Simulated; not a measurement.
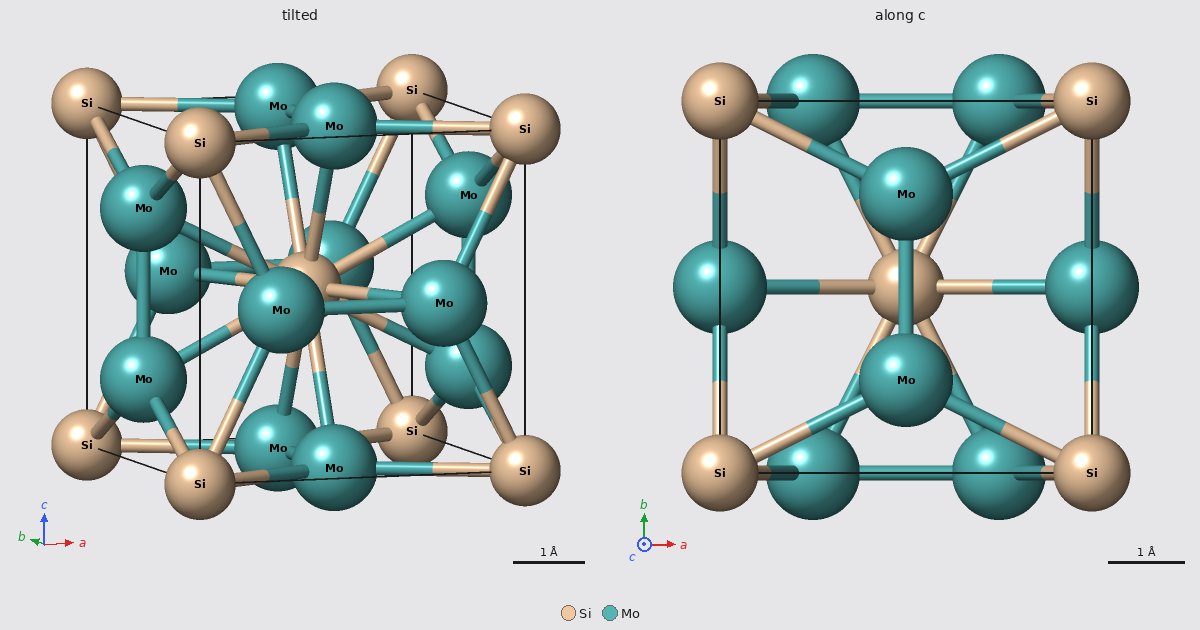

Ball-and-stick representation of a periodic structure, projected slightly off an axis and along the c axis. One conventional unit cell is framed, with atoms on its boundary repeated.

The cell measures a = 4.906 Å, b = 4.906 Å, c = 4.906 Å, α = 90.00°, β = 90.00°, γ = 90.00°.

Bonding distances used: Mo–Mo up to 2.70 Å, Mo–Si up to 3.45 Å (cut-off distances).

What ratio of elements does the structure have?

Answer. SiMo3. The cell holds 2 Si, 6 Mo, counting shared atoms by their share.

State the space group and its number.

Answer. Pm-3n (No. 223), with Si on 2a and Mo on 6c.

Which known structure type is this?

Answer. Cr₃Si (A15) type.

What are the neighbours of Si?

Answer. Twelve Mo at about 2.7 Å.

Does the bonding give isolated units, chains, sheets or a framework?

Answer. The bonds build a three-dimensional framework.

It goes back to a structure listed in the Materials Project. The geometry was optimised with DFT PBE, scalar-relativistic, plane waves, PAW.

Cost: the PBE cell relaxation behind this (8 atoms in its input) took 61 s of wall time on one thread of Arm Neoverse V2, with a peak memory of 0.48 GiB. The host was shared with other jobs. The program was a development build.
